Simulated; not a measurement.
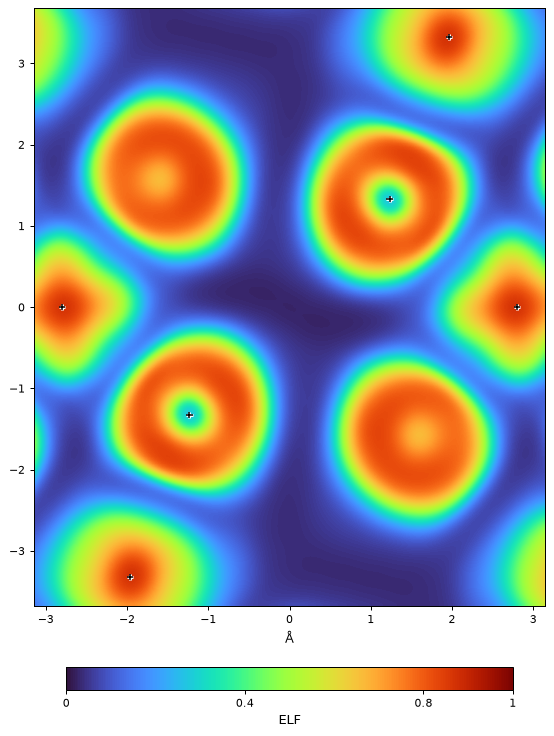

The ELF on a plane through atoms (crosses mark nuclei in the plane).

Computed with DFT PBE, scalar-relativistic, plane waves, PAW.

Candidates:
A. C, a = 5.05 Å, b = 5.05 Å, c = 5.05 Å, α = 60.00°, β = 60.00°, γ = 60.00°. Space group Fd-3m.
B. AgO, a = 5.76 Å, b = 3.72 Å, c = 5.60 Å, α = 90.00°, β = 106.91°, γ = 90.00°. Space group P2₁/c.
C. InSe (slab), a = 4.09 Å, b = 4.09 Å, c = 69.93 Å, α = 90.00°, β = 90.00°, γ = 120.00°. 

### Which candidate gave the map?

Candidate B: AgO on the (110) plane of the conventional cell, which holds Ag and O. Ag–O (2.06 Å): the ELF peaks at about 0.80 in the valence shell of O, 0.6 Å from its nucleus, and is about 0.20 at the midpoint: no shared electron pair shows on this line. Ag–O (2.13 Å): the ELF peaks at about 0.85 in the valence shell of O, 0.6 Å from its nucleus, and drops to about 0.15 between the two atoms; no shared electron pair shows on this line.

Wall-clock times: PBE single point (16 atoms), 0.5 s on 2 threads; PBE cell relaxation (2 runs, 8 to 12 atoms), 69 s to 4.2 min each on 2 to 8 threads. They ran on various Arm Neoverse and Intel Xeon processors. This isn't a like-for-like benchmark. The hosts were shared with other jobs. The program was a development build.
